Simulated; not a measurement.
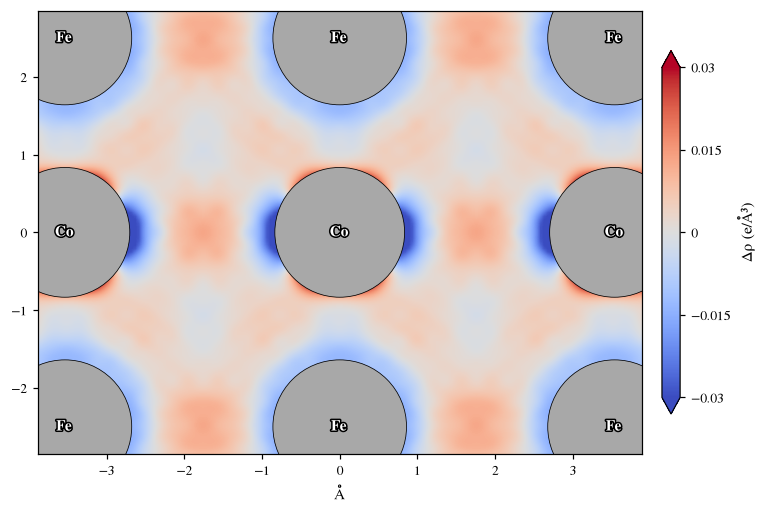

FeCo3. Difference of the valence pseudo-densities of two functionals at the same geometry, on the (101) plane of the calculation cell: one of PBEsol and r2SCAN less the other.

Space group Pm-3m; a cell that goes back to a database of computed crystals (as listed there, or changed since), not necessarily the ambient phase; spin-polarised.

Both computed with an electronic-structure code (plane waves, PAW), on the same k-point mesh. Grey discs cover the atomic cores.

```xyz
4
Lattice="3.5357 0.0000 0.0000 0.0000 3.5357 0.0000 0.0000 0.0000 3.5357" Properties=species:S:1:pos:R:3 pbc="T T T"
Fe    0.0000    0.0000    0.0000
Co    1.7679    1.7679    0.0000
Co    1.7679    0.0000    1.7679
Co    0.0000    1.7679    1.7679
```

> Which was subtracted from which, and what does the map show?

It is r2SCAN less PBEsol. Against PBEsol, r2SCAN gives less density around Fe (−0.009 e/Å³ on average at 1.0 Å from the nucleus), less density around Co (−0.006 e/Å³ on average at 1.0 Å from the nucleus) and more density in the space between the atoms (+0.007 e/Å³ on average).

Wall-clock times with 4 atoms in the input: r2SCAN single point, 1.7 min; PBEsol single point, 2.9 min. They ran on one thread of Arm Neoverse V1. This isn't a like-for-like benchmark. The hosts were shared, and the program was a development build.
